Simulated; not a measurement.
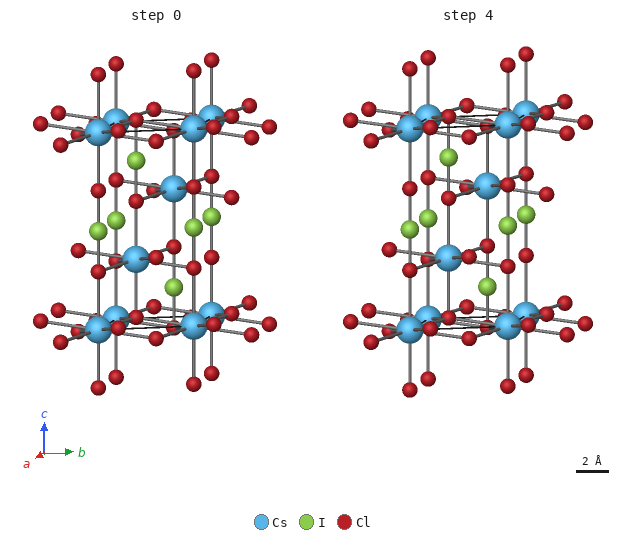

The structure of a crystal of CsICl2 (built on the database structure type) before (left) and after (right) a relaxation, at one scale.

Style: ball-and-stick. Shown: the conventional cell (3 times the calculation's cell), slightly off an axis. Lengths and directions refer to the drawn axes.

Computed with DFT, PBE, plane waves, PAW.

The input:
```yaml
crystal:
  lattice:
    - [3.1837246441, 1.8381242803, 4.145862966]
    - [-3.1837246441, 1.8381242803, 4.145862966]
    - [0.0, -3.6762485606, 4.145862966]
  atoms:
    - { symbol: Cs, position: [0.0, 0.0, 0.0] }
    - { symbol: I, position: [0.5, 0.5, 0.5] }
    - { symbol: Cl, position: [0.70555472, 0.70555472, 0.70555472] }
    - { symbol: Cl, position: [0.29444528, 0.29444528, 0.29444528] }
kpoints:
  mp_grid: { grid: [6, 6, 6] }
hamiltonian:
  xc: pbe
scf:
  occupations: { method: fermi_dirac, width: 0.02 }
relax:
  f_tol: 0.005
  cell: {}
```

Run as
```bash
dft run input.yaml --threads 2 --pin off --max-ram 2211MiB --backend cpu --events-out ev --progress --plain --runs-dir out
```

> What changed between the two?

The largest moves relative to the cell, 0.037 Å, are those of Cl3 and Cl4. Cl3 goes along −c. Cs and I stay in place. The drawn cell changes as follows: a = b 6.367 → 6.533 Å (+2.6 %), c 12.438 → 12.700 Å (+2.1 %); the volume changes by +7.5 %. Among the contacts that change: Cs1–Cl3 3.662 → 3.776 Å, Cs1–Cl3 (another image) 3.708 → 3.799 Å, I2–Cl3 2.557 → 2.574 Å. The space group stays R-3m (No. 166). The energy falls by 5.9 meV per atom in 3 accepted moves (4 points after the start). The largest force component goes from 0.077 to 0.002 eV/Å. Pressure: 0.85 GPa at the start and 0.00 GPa at the end. The SCF was repeated once at an unchanged geometry on a basis and grid sized afresh for the cell, which shifted the energy by 0.1 meV per atom at most. The run took 9.5 s on 2 threads of Intel(R) Xeon(R) 6975P-C (Granite Rapids), on a shared host, peak memory 0.57 GiB.
